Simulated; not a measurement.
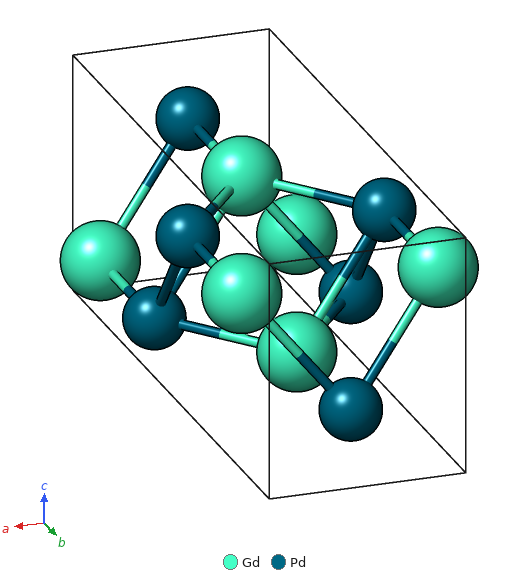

Ball-and-stick representation of a periodic structure, projected along [111]. The frame is the conventional unit cell; atoms at its boundary are shown with their periodic copies.

Size of the cell: a = 3.74 Å, b = 10.55 Å, c = 4.55 Å, α = 90.00°, β = 90.00°, γ = 90.00°.

Read off the composition.

GdPd. The cell holds 4 Gd, 4 Pd, counting shared atoms by their share.

State the lattice type.

Base-centred orthorhombic.

How far does the bonding extend?

The bonds build a three-dimensional framework.

The structure comes from a structure as deposited in the Crystallography Open Database. Earlier steps of the study, as a rule a relaxation of our own, may have changed the cell and positions, so they can lie some per cent off the listed ones. It was run through an electronic-structure code as a DFT input.

Run time: the run behind this (4 atoms in its input) took 3.9 min of wall time on 2 threads of Arm Neoverse V1, with a peak memory of 1.8 GiB. The host was shared, so the time is rough. The program was a development build.
